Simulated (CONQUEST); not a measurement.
# A series of single points on SiC

System: SiC (8 atoms in the cell).
Method: Kohn-Sham DFT of a periodic cell, PBE, PseudoDojo NC PBE, no spin polarisation (CONQUEST 1.3).

The 7 runs differ only in the geometry, by an even scaling of the cell at fixed fractional positions. The structure derives from an entry of the Crystallography Open Database.

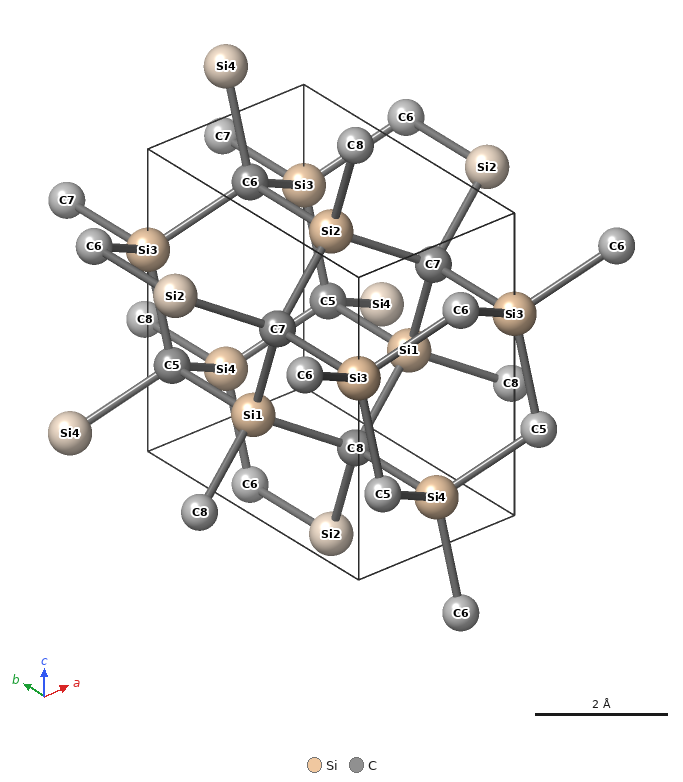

Figure 1. The structure of run 4 (ball-and-stick view of the cell of the calculation, seen at an oblique angle; neighbours outside the cell are drawn fainter; atoms are numbered from 1 in the order of the input).

### Input of run 4
```
IO.Title SiC
IO.Coordinates coords.dat
IO.FractionalAtomicCoords T
IO.Iprint 2
IO.Iprint_init 1
General.NumberOfSpecies 2
General.PseudopotentialType hamann
AtomMove.TypeOfRun static
AtomMove.FullStress T
Grid.PointsAlongX 32
Grid.PointsAlongY 48
Grid.PointsAlongZ 60
DM.SolutionMethod diagon
Diag.MPMesh T
Diag.GammaCentred T
Diag.MPMeshX 9
Diag.MPMeshY 5
Diag.MPMeshZ 5
Diag.kT 0.00183747
minE.SCTolerance 1e-6
SC.MaxIters 100
IO.AtomChargeOutput T
%block ChemicalSpeciesLabel
1 28.090 Si
2 12.010 C
%endblock
```

Command:
```bash
OMP_NUM_THREADS=1 Conquest
```

Lattice vectors (Å) and fractional positions of run 4:
```
   3.076000    0.000000    0.000000
   0.000000    5.048000    0.000000
   0.000000    0.000000    5.327788
Si  0.000000  0.500000  0.333333
Si  0.500000  0.500000  0.833333
Si  0.000000  0.000000  0.666667
Si  0.500000  0.000000  0.166667
C   0.000000  0.885000  0.333333
C   0.500000  0.885000  0.833333
C   0.000000  0.385000  0.666667
C   0.500000  0.385000  0.166667
```

Run 3 has the same physical settings and fractional positions; its lattice vectors (Å) are:
```
   3.055355    0.000000    0.000000
   0.000000    5.014120    0.000000
   0.000000    0.000000    5.292030
```

### Results, with one run withheld

| run | volume per atom (Å³) | free energy per atom, from the lowest run given (meV) | pressure (GPa) | gap on the mesh (eV) |
| --- | --- | --- | --- | --- |
| 1 | 9.721 | 58.83 | 22.13 | 2.13 |
| 2 | 9.927 | 33.93 | 16.48 | 2.17 |
| 3 | 10.134 | ? | ? | ? |
| 4 | 10.341 | 5.06 | 6.30 | 2.25 |
| 5 | 10.548 | 0.00 | 1.76 | 2.28 |
| 6 | 10.755 | 0.11 | −1.94 | 2.32 |
| 7 | 10.961 | 5.01 | −5.63 | 2.35 |

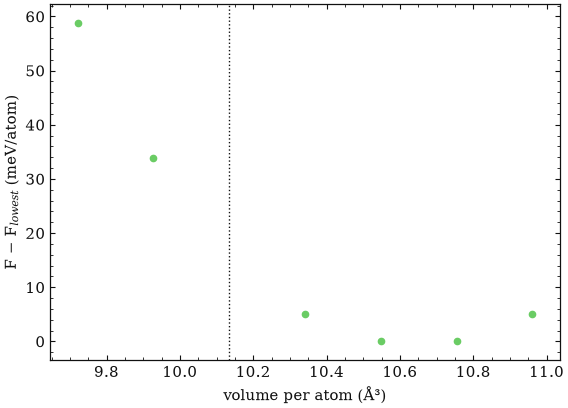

Figure 2. Free energy per atom of the runs given; the dotted line marks run 3.

Fit the runs given and predict run 3.

A cubic polynomial in V^(−2/3) (the Birch–Murnaghan form), fitted to the 6 runs given, misses them by at most 0.05 meV per atom. With x = V^(−2/3) − 0.21042 Å⁻², it reads F = 4.3941 + 2664.7 x + 3.5737e+05 x² + 4.7742e+05 x³ (meV per atom). At run 3 it gives 16.20 meV per atom, and the run itself gives 16.17. The slope of the fit gives a pressure −dF/dV of 11.05 GPa there, and the run prints 11.09 GPa. The fit has its minimum at 10.644 Å³ per atom, where V d²F/dV² gives 201 GPa. Cell shape and fractional positions are held, so this is the stiffness under even scaling; the relaxed bulk modulus wasn't computed. The gap on the mesh goes, without turning, from 2.13 eV in run 1 to 2.35 eV in run 7; run 3 has 2.21 eV. These are gaps of this functional on this mesh, which can miss the band edges; they aren't the measured gap.

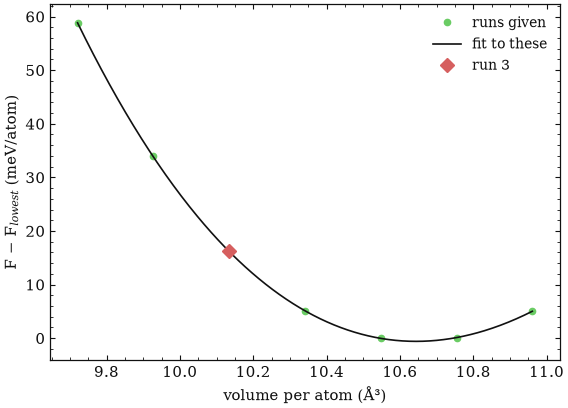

Figure 3. The fit and the withheld run.

### Some lines of the output (run 3)
```
[...]
      Using Fermi-Dirac smearing
          DFT Total Energy                 :       -40.689292512082233 Ha
          DFT Total Energy                 :       -41.008695822014850 Ha
          DFT Total Energy                 :       -41.018192658250008 Ha
          DFT Total Energy                 :       -41.018248745616987 Ha
          DFT Total Energy                 :       -41.018252218458599 Ha
          DFT Total Energy                 :       -41.018252820757048 Ha
          DFT Total Energy                 :       -41.018252829905464 Ha
      |* DFT total energy        =       -41.018252829905464 Ha
    force: Average pressure:     11.09316752 GPa
```

Notes: With a small basis of atomic orbitals these values can differ much from converged plane-wave results.

Cost: 7 timed runs behind this (PBE equation of state) took 1.7 to 1.9 min of wall time each (median 1.8 min), on one thread of AMD EPYC 7B13 (Zen 3). The hosts were shared with other jobs, which can slow a run.
